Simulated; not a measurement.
## Single-point calculation of CdHgTe2

- system: CdHgTe2 (8 atoms in the cell)
- method: DFT, PBE, paw_fr, spin-orbit coupling, PAW set soft_1

The structure derives from a Materials Project entry. The run did not end well. Figures and captions count atoms from 1; the log counts them from 0 in places.

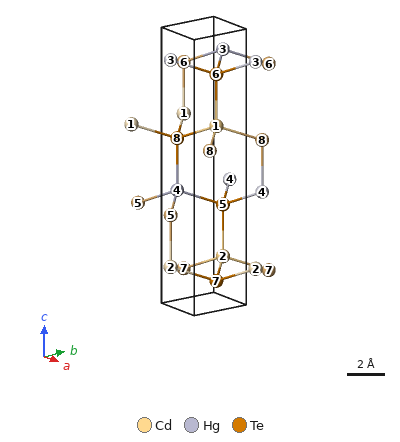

*The input geometry (ball-and-stick view of the cell of the calculation, set on other vectors, seen slightly off an axis; neighbours outside the cell are drawn fainter; atoms are numbered from 1 in the order of the input).*

Input:
```yaml
crystal:
  lattice:
    - [-4.694541773, 0.0, 0.0]
    - [-2.3472708865, -4.0655924346, 0.0]
    - [-7.0418126595, -4.0655924346, 15.3044368235]
  atoms:
    - { symbol: Cd, position: [-0.4367903024, -0.4367903024, 0.6554069691] }
    - { symbol: Cd, position: [0.3965430309, 0.3965430309, 0.1554069691] }
    - { symbol: Hg, position: [-0.3539081066, -0.3539081066, 0.9058581066] }
    - { symbol: Hg, position: [0.4794252267, 0.4794252267, 0.4058581066] }
    - { symbol: Te, position: [0.2089773442, 0.2089773442, 0.3429726558] }
    - { symbol: Te, position: [0.3756440109, 0.3756440109, 0.8429726558] }
    - { symbol: Te, position: [0.1244543982, 0.1244543982, 0.0941622685] }
    - { symbol: Te, position: [0.2911210648, 0.2911210648, 0.5941622685] }
basis:
  ecutwfc: 420
kpoints:
  mp_grid: { grid: [10, 10, 3] }
hamiltonian:
  xc: pbe
  pseudopotentials: { kind: paw_fr, paw: { folder: soft_1 } }
scf:
  occupations: { method: gaussian, width: 0.15 }
  mixing: { algorithm: msr1, beta: 0.7 }
output:
  forces: true
  eigenvalues: true
  stress: true
magnetization:
  noncollinear: true
  spin_orbit: true
```

Launched with:
```bash
dft run input.yaml --threads 4 --pin off --max-ram 8192MiB --backend cpu --events-out ev --progress --plain --runs-dir out
```

Log:
```
Warning: crystal.symmetry: narrowed to the stabiliser of the k-point mesh — unitary ops 6 → 2, anti-unitary 6 → 2; excluded 8 operations that carry a point of the 10×10×3 mesh (shift [0, 0, 0]) off the mesh (the run samples exactly the mesh kpoints.mp_grid names, as under crystal.symmetry.detect: false, and its converged state has the mesh's symmetry, not the crystal's; ε∞, the Born charges and the force constants of a linear response (`dielectric:` by the response, `phonons.method: dfpt`) are averaged over those of the crystal's operations that the state keeps within a tolerance, where `mesh_tensors`, `unaveraged_element` or `gamma_mean_max_change_ev_ang2` stands beside them; a row that `dielectric.field_direction` solves alone is averaged likewise, with nothing beside; a Γ-centred mesh of equal divisions is mapped onto itself by every operation and keeps the whole group, as does a half-shifted one under kpoints.further_shifts: images)
Engine: dft, x86_64-unknown-linux-gnu
Pseudopotentials: kind: paw_fr
Pseudopotential: Cd, paw, valence charge 20, recommended cutoff 420 eV (normal), [file]
Pseudopotential: Hg, paw, valence charge 20, recommended cutoff 420 eV (normal), [file]
Pseudopotential: Te, paw, valence charge 16, recommended cutoff 420 eV (normal), [file]
Functional definition: PBE
  parameter kappa = 0.804
  parameter beta = 0.06672455060314922
  exchange = pbe_x(kappa = kappa, mu = beta*pi^2/3)
  correlation = pbe_c(beta = beta)
non-collinear run that drives no moment, with spin-orbit: no starting moment large enough to seed its density (crystal.atoms[].spin), no starting occupations that ask for one, no magnetisation constraint and no magnetic field, so the semilocal B_xc is pinned to zero
Crystal: 8 atoms, lattice volume = 292.102 Å³
Basis set: ecut = 420 eV, 5685 PW (Γ), exchange–correlation on 64×64×240 points (8 copies of the dense FFT grid, shifted against one another)
Bands: 174, of which v1, the nominal top of the filled ones, is band 144 counted from 1 (143 counted from 0)
Symmetry: 2 space group operations + 2 with time reversal
k-points: 86 of 300 (time reversal used)
Projection manifold: j_resolved (fully-relativistic pseudo-atomic orbitals)
Non-local potential: Cd, projectors of the file, resolved by j, l = 0: 3, l = 1: 4, l = 2: 4, l = 3: 2
Non-local potential: Hg, projectors of the file, resolved by j, l = 0: 3, l = 1: 4, l = 2: 4, l = 3: 2
Non-local potential: Te, projectors of the file, resolved by j, l = 0: 2, l = 1: 4, l = 2: 4, l = 3: 2
PAW form: soft (Blöchl's): semilocal exchange-correlation on the pseudo side does not see the compensation charge
PAW one-centre angular grid: Cd, 590 points (default); XC on 64 Gauss nodes
PAW one-centre angular grid: Hg, 590 points (default); XC on 64 Gauss nodes
PAW one-centre angular grid: Te, 590 points (default); XC on 64 Gauss nodes
Initial density: superposition of atomic densities (chi_scale 0.1, normalization cell, long waves kept (reshape's long-wave potential 0.15 eV rms))
Initial wavefunctions: pseudopotential atomic-orbital guess
Functional: x = pbe(κ = 0.804, μ = 0.2195149727645171), c = pbe(β = 0.06672455060314922)
```

What the run reported:

| quantity | value |
| --- | --- |
| outcome | stopped at the time limit |
| space group (tolerance 0.01 Å) | P3m1 (156) |
| hardware | 4 threads of AMD EPYC (Zen 3), 32 GiB of memory available, shared host |
| wall time | 1.7 min (CPU time 6.9 min) |
| peak memory | 7.1 GiB |

Diagnosis:

Settings chosen away from the usual ones: hamiltonian.pseudopotentials set to {"kind": "paw_fr"}; magnetization set to {"noncollinear": true, "spin_orbit": true}; scf.mixing.algorithm set to msr1; scf.mixing.beta set to 0.7. The run was cut off by its time limit, so the output is incomplete. The program warns: the k-point mesh lowers the symmetry that the run can use.
